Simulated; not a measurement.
## CoO: one change and its effect

System: CoO (I4/mmm, 2 atoms in the cell).
Method of run A: DFT PBEsol, scalar-relativistic, plane waves, PAW, spin-polarised.

The structure derives from an entry of the Crystallography Open Database. Text and figures count atoms from 1; the logs count them from 0 in places.

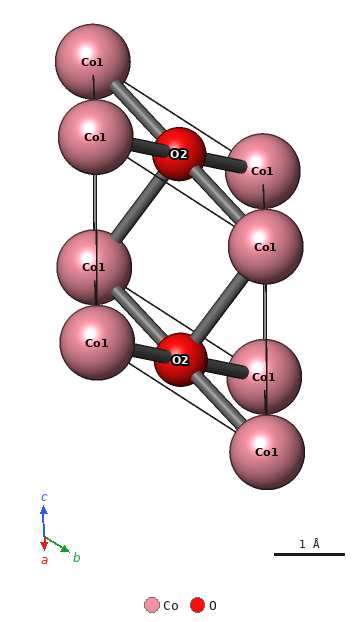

The structure (ball-and-stick view of the cell of the calculation, seen at an oblique angle; atoms are numbered from 1 in the order of the input). An atom can appear more than once, as a periodic image. Near neighbours in the periodic cell (some may lie outside the picture): Co has 6 O at 2.11 to 2.13 Å; O has 6 Co at 2.11 to 2.13 Å.

**Input file, run A**
```yaml
crystal:
  lattice:
    - [-1.5080001529, 1.5080001529, 2.1072499549]
    - [1.5080001529, -1.5080001529, 2.1072499549]
    - [1.5080001529, 1.5080001529, -2.1072499549]
  atoms:
    - { symbol: Co, position: [0.0, 0.0, 0.0], spin: 2.74 }
    - { symbol: O, position: [0.5, 0.5, 0.0], spin: 0.38 }
basis:
  ecutwfc: 420
kpoints:
  mp_grid: { grid: [1, 1, 1] }
hamiltonian:
  xc: pbesol
scf:
  occupations: { method: gaussian, width: 0.1 }
output:
  forces: true
  stress: true
  eigenvalues: true
  populations: true
magnetization:
  spin_polarized: true
```

Command:
```bash
dft run input.yaml --threads 1 --pin off --max-ram 2560MiB --backend cpu --events-out ev --progress --plain --runs-dir out
```

Hardware: 1 thread of Intel Xeon @ 2.50GHz (Skylake/Cascade Lake), 189 GiB of memory available, shared host.

**Output, shortened to warnings, some set-up lines, iterations and results (run A)**
```
Basis set: ecut = 420 eV, 339 PW (Γ), exchange–correlation on 48×48×48 points (8 copies of the dense FFT grid, shifted against one another)
Symmetry: 16 space group operations
k-points: 1
Initial density: superposition of atomic densities (chi_scale 0.1, normalization cell, long waves kept (reshape's long-wave potential 0.00 eV rms))
[...]
SCF iter   1: F=—  HF=-5640.005323 eV  |F-HF|=—  |Δ(HF+E_count)|=         —  Δρ=2.81e-1 (↑7.37e-2 ↓2.81e-1)  dr2=1.25e1  dr2_m=3.70e0  M=3.684 μB ∫|m|=3.685 μB  β_m=0.30  …
SCF iter   2: F=—  HF=-5641.112922 eV  |F-HF|=—  |Δ(HF+E_count)|=    1.11e0  Δρ=1.12e-1 (↑6.53e-2 ↓1.12e-1)  dr2=1.00e0  dr2_m=1.11e0  M=3.865 μB ∫|m|=3.866 μB  β_m=0.37  …
SCF iter   3: F=—  HF=-5642.087976 eV  |F-HF|=—  |Δ(HF+E_count)|=   9.75e-1  Δρ=5.72e-2 (↑2.85e-2 ↓5.72e-2)  dr2=4.87e-1  dr2_m=1.99e-1  M=3.241 μB ∫|m|=3.243 μB  β_m=0.45  …
SCF iter   4: F=—  HF=-5643.725554 eV  |F-HF|=—  |Δ(HF+E_count)|=    1.64e0  Δρ=2.86e-2 (↑2.86e-2 ↓1.99e-2)  dr2=4.78e-2  dr2_m=7.24e-2  M=3.000 μB ∫|m|=3.010 μB  β_m=0.57  …
SCF iter   5: F=—  HF=-5644.044202 eV  |F-HF|=—  |Δ(HF+E_count)|=   3.19e-1  Δρ=3.09e-2 (↑5.29e-3 ↓3.09e-2)  dr2=1.49e-1  dr2_m=4.82e-2  M=3.000 μB ∫|m|=3.005 μB  β_m=0.57  …
[... 17 lines ...]
SCF iter  23: F=—  HF=-5644.215958 eV  |F-HF|=—  |Δ(HF+E_count)|=   2.14e-8  Δρ=1.78e-5 (↑7.10e-6 ↓1.78e-5)  dr2=2.65e-8  dr2_m=1.60e-8  M=3.000 μB ∫|m|=3.003 μB  β_m=0.52  …
SCF iter  24: F=—  HF=-5644.215958 eV  |F-HF|=—  |Δ(HF+E_count)|=   1.15e-8  Δρ=9.31e-6 (↑2.56e-6 ↓9.31e-6)  dr2=5.16e-9  dr2_m=4.92e-9  M=3.000 μB ∫|m|=3.003 μB  β_m=0.66  …
SCF iter  25: F=—  HF=-5644.215958 eV  |F-HF|=—  |Δ(HF+E_count)|=   6.26e-9  Δρ=3.42e-6 (↑6.52e-7 ↓3.42e-6)  dr2=6.84e-10  dr2_m=5.90e-10  M=3.000 μB ∫|m|=3.003 μB  β_m=0.83  …
SCF iter  26: F=-5644.215958 eV  HF=-5644.215958 eV  |F-HF|=2.18e-8  |Δ(HF+E_count)|=   2.19e-9  Δρ=1.27e-5 (↑9.06e-7 ↓1.27e-5)  dr2=2.71e-8  dr2_m=6.48e-9  M=3.000 μB …
SCF 1 converged in 26 iterations: F = -5644.215958 eV  dr2 = 2.71e-8
SCF converged after 26 iterations
Magnetization: 3.0000 μB (13.0000 up, 10.0000 down)
Absolute magnetization: 3.0031 μB (∫|ρ↑−ρ↓|, with the PAW one-centre terms)
Spin contamination: 0.0023 ħ² per cell (⟨S²⟩ above its minimum at these occupations)
Per-site moments (μB) at R_I (Å): [(1.9918662716223414, 0.8692406063962499), (0.7176184287231158, 0.8692406063962499)]
Free energy (F): -5644.215958 eV
Harris-Foulkes:  -5644.215958 eV  (|F-HF|=2.18e-8)
Internal energy: -5644.128833 eV  (E = F + TS)
E sigma→0 (E₀):  -5644.172395 eV
Entropy (-TS):   -0.087125 eV (-43.562 meV/atom)
Fermi energy:    12.954127 eV
--- Per-component energies (eV) ---
  E_band       = -279.904793
  E_kinetic    = 632.252149
  E_local      = -3445.893405  (includes V_loc(G=0)·N_el)
  E_nonlocal   = 520.652746
  E_hartree    = 1419.798837
  E_xc         = -224.055877
  E_vxc        = -289.380371  (∫ρ·V_xc dr)
  E_paw        = -1645.119809  (= ΣΔE_a)
  E_vpaw       = -537.128604  (= ΣTr[D̂ρ^β])
  E_aug_tail   = 0.002960  (compensation charges beyond the density's cutoff)
  E_ewald      = -2901.990140
  E_core_change = 0.223707  (= ΣΔE_core)
  E_smearing   = -0.087125  (= −TS)
  E_closure    = -0.000000  (closes the sum)
  Σ components = -5644.215958   (vs F -5644.215958, Δ=0.00e0)
--- Forces (eV/Å), atoms counted from 1 ---
  atom   1  Co    -0.00000000     0.00000000    -0.00000000
  atom   2  O     -0.00000000     0.00000000     0.00000000
  max |Σ_I F_I| component: 1.89e-29 eV/Å
--- Stress (GPa, compression-positive) ---
       19.579078      -0.000000       0.000000
       -0.000000      19.579078       0.000000
        0.000000       0.000000      10.062063
  P = ⅓ Tr σ = 16.4067 GPa (164.067 kbar)
--- Löwdin populations: 2 sites ---
  site symbol       q [e]    m [muB]
     0     Co     16.6110     2.1875
     1      O      6.2797     0.8112
  spilling = 0.004752 (of n_electrons = 23.000000)
```

For run B the input was changed thus:
```diff
-  mp_grid: { grid: [1, 1, 1] }
+  mp_grid: { grid: [22, 22, 22] }
```

What does this change do to the results?

The free energy of run B is 4023.1 meV per atom lower, which measures how much it depends on this numerical setting. The pressure goes from 16.41 to −9.11 GPa. The irreducible k-points go from 1 to 834. On the same kind of shared host run B took about 40 times as long.

**Output, shortened to warnings, some set-up lines, iterations and results (run B)**
```
Basis set: ecut = 420 eV, 339 PW (Γ), exchange–correlation on 48×48×48 points (8 copies of the dense FFT grid, shifted against one another)
Symmetry: 16 space group operations
k-points: 834 of 10648
Initial density: superposition of atomic densities (chi_scale 0.1, normalization cell, long waves kept (reshape's long-wave potential 0.00 eV rms))
[...]
SCF iter   1: F=—  HF=-5651.362070 eV  |F-HF|=—  |Δ(HF+E_count)|=         —  Δρ=1.77e-1 (↑8.25e-2 ↓1.77e-1)  dr2=8.11e0  dr2_m=9.94e-1  M=2.006 μB ∫|m|=2.006 μB  β_m=0.30  …
SCF iter   2: F=—  HF=-5651.213667 eV  |F-HF|=—  |Δ(HF+E_count)|=   1.48e-1  Δρ=7.00e-2 (↑3.81e-2 ↓7.00e-2)  dr2=1.61e0  dr2_m=1.69e-1  M=2.263 μB ∫|m|=2.264 μB  β_m=0.39  …
SCF iter   3: F=—  HF=-5651.533672 eV  |F-HF|=—  |Δ(HF+E_count)|=   3.20e-1  Δρ=3.61e-2 (↑2.59e-2 ↓3.61e-2)  dr2=9.44e-2  dr2_m=1.09e-1  M=2.655 μB ∫|m|=2.660 μB  β_m=0.48  …
SCF iter   4: F=—  HF=-5651.964983 eV  |F-HF|=—  |Δ(HF+E_count)|=   4.31e-1  Δρ=5.11e-2 (↑2.23e-2 ↓5.11e-2)  dr2=2.01e-1  dr2_m=1.87e-1  M=2.860 μB ∫|m|=2.869 μB  β_m=0.74  …
SCF iter   5: F=—  HF=-5652.232688 eV  |F-HF|=—  |Δ(HF+E_count)|=   2.68e-1  Δρ=1.94e-2 (↑1.94e-2 ↓1.55e-2)  dr2=9.51e-2  dr2_m=2.79e-2  M=2.976 μB ∫|m|=2.990 μB  β_m=0.69  …
SCF iter   6: F=—  HF=-5652.258639 eV  |F-HF|=—  |Δ(HF+E_count)|=   2.60e-2  Δρ=7.49e-3 (↑2.87e-3 ↓7.49e-3)  dr2=9.81e-3  dr2_m=1.42e-3  M=2.953 μB ∫|m|=2.969 μB  β_m=0.84  …
SCF iter   7: F=—  HF=-5652.262084 eV  |F-HF|=—  |Δ(HF+E_count)|=   3.45e-3  Δρ=2.79e-3 (↑1.24e-3 ↓2.79e-3)  dr2=6.22e-4  dr2_m=6.28e-4  M=2.955 μB ∫|m|=2.972 μB  β_m=0.82  …
SCF iter   8: F=—  HF=-5652.262121 eV  |F-HF|=—  |Δ(HF+E_count)|=   3.70e-5  Δρ=2.87e-4 (↑1.76e-4 ↓2.87e-4)  dr2=1.94e-6  dr2_m=8.33e-6  M=2.955 μB ∫|m|=2.972 μB  β_m=0.91  …
SCF iter   9: F=—  HF=-5652.262126 eV  |F-HF|=—  |Δ(HF+E_count)|=   5.08e-6  Δρ=1.13e-4 (↑2.27e-5 ↓1.13e-4)  dr2=1.43e-6  dr2_m=6.07e-7  M=2.955 μB ∫|m|=2.972 μB  β_m=0.92  …
SCF iter  10: F=—  HF=-5652.262126 eV  |F-HF|=—  |Δ(HF+E_count)|=   6.05e-8  Δρ=3.04e-5 (↑3.96e-6 ↓3.04e-5)  dr2=5.04e-8  dr2_m=3.85e-8  M=2.955 μB ∫|m|=2.972 μB  β_m=0.96  …
SCF iter  11: F=-5652.262126 eV  HF=-5652.262126 eV  |F-HF|=7.05e-8  |Δ(HF+E_count)|=   6.76e-8  Δρ=2.72e-5 (↑6.67e-6 ↓2.72e-5)  dr2=8.70e-8  dr2_m=3.43e-8  M=2.955 μB …
SCF 1 converged in 11 iterations: F = -5652.262126 eV  dr2 = 8.70e-8
SCF converged after 11 iterations
Magnetization: 2.9551 μB (12.9775 up, 10.0225 down)
Absolute magnetization: 2.9718 μB (∫|ρ↑−ρ↓|)
Spin contamination: 0.0075 ħ² per cell (⟨S²⟩ above its minimum at these occupations)
Per-site moments (μB) at R_I (Å): [(2.4911644079887223, 0.8692406063962499), (0.340848097361796, 0.8692406063962499)]
Free energy (F): -5652.262126 eV
Harris-Foulkes:  -5652.262126 eV  (|F-HF|=7.05e-8)
Internal energy: -5652.242862 eV  (E = F + TS)
E sigma→0 (E₀):  -5652.252494 eV
Entropy (-TS):   -0.019264 eV (-9.632 meV/atom)
Fermi energy:    13.972717 eV
--- Per-component energies (eV) ---
  E_band       = -303.915491
  E_kinetic    = 616.814567
  E_local      = -3419.535611  (includes V_loc(G=0)·N_el)
  E_nonlocal   = 515.687377
  E_hartree    = 1400.968299
  E_xc         = -226.204929
  E_vxc        = -292.215813  (∫ρ·V_xc dr)
  E_paw        = -1638.208575  (= ΣΔE_a)
  E_vpaw       = -526.589534  (= ΣTr[D̂ρ^β])
  E_aug_tail   = 0.002443  (compensation charges beyond the density's cutoff)
  E_ewald      = -2901.990140
  E_core_change = 0.223707  (= ΣΔE_core)
  E_smearing   = -0.019264  (= −TS)
  E_closure    = -0.000000  (closes the sum)
  Σ components = -5652.262126   (vs F -5652.262126, Δ=0.00e0)
--- Forces (eV/Å), atoms counted from 1 ---
  atom   1  Co    -0.00000000    -0.00000000     0.00000000
  atom   2  O     -0.00000000     0.00000000     0.00000000
  max |Σ_I F_I| component: 1.66e-31 eV/Å
--- Stress (GPa, compression-positive) ---
       -9.224601       0.000000      -0.000000
        0.000000      -9.224601      -0.000000
        0.000000       0.000000      -8.873347
  P = ⅓ Tr σ = -9.1075 GPa (-91.075 kbar)
--- Löwdin populations: 2 sites ---
  site symbol       q [e]    m [muB]
     0     Co     15.9204     2.5320
     1      O      6.9509     0.4295
  spilling = 0.005596 (of n_electrons = 23.000000)
```

**The two runs side by side**

| quantity | run A | run B |
| --- | --- | --- |
| outcome | converged | converged |
| free energy per atom (eV) | −2822.1080 | −2826.1311 |
| energy per atom, smearing taken to zero (eV) | −2822.0862 | −2826.1262 |
| gap on the mesh (eV) | 0.00 | 0.00 |
| net moment of the cell (μB) | 3.00 | 2.96 |
| absolute moment of the cell (μB) | 3.00 | 2.97 |
| pressure (GPa) | 16.41 | −9.11 |
| largest force (eV/Å) | 0.000 | 0.000 |
| irreducible k-points | 1 | 834 |
| plane waves at Γ | 339 | 339 |
| SCF iterations | – | 11 |
| wall time (shared host) | 3.2 s | 2.1 min |

For run A: Warnings: no lower state was ruled out. The k-point mesh may be coarse for a cell of this size, so the results may not be converged. For run B: The cell is under a tension of 9.1 GPa at this level, so it is not at its volume of zero pressure.
